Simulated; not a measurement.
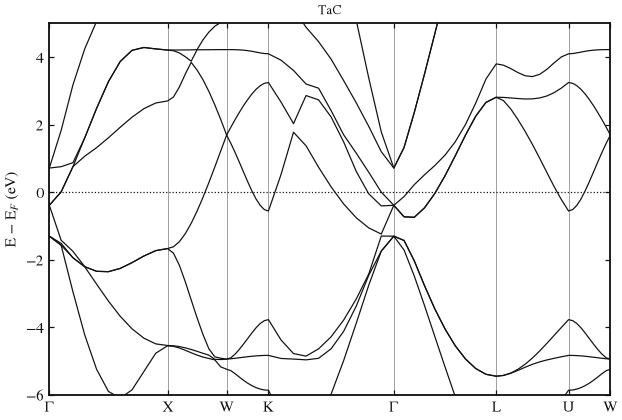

What does this figure show?

Band structure of rocksalt TaC, space group Fm-3m (No. 225), 2 atoms in the primitive cell (cubic a = 4.446 Å). PBEsol, PAW data sets made for the crystal, no spin polarisation, no spin-orbit coupling, 10×10×10 k mesh, Fermi-Dirac smearing of 0.05 eV. Energies are counted from the Fermi level. The path runs straight from each named point to the next.

A metal: 3 bands cross the Fermi level along this path. Bands cross the Fermi level on every line of the path. At W the nearest levels lie 4.94 eV below and 1.69 eV above the Fermi level.

Spin-orbit coupling is left out, which matters for Ta. The k mesh is thin for a metal, so its Fermi level is uncertain. Bands are joined in order of energy, so crossings between the computed points show as kinks or gaps.

Run time: the PBEsol band structure behind this (2 atoms in its input) took 11 s (wall time) on one thread of Intel Xeon 6975P-C (Granite Rapids), with a peak memory of 0.55 GiB. The host was shared, and the program was a development build.
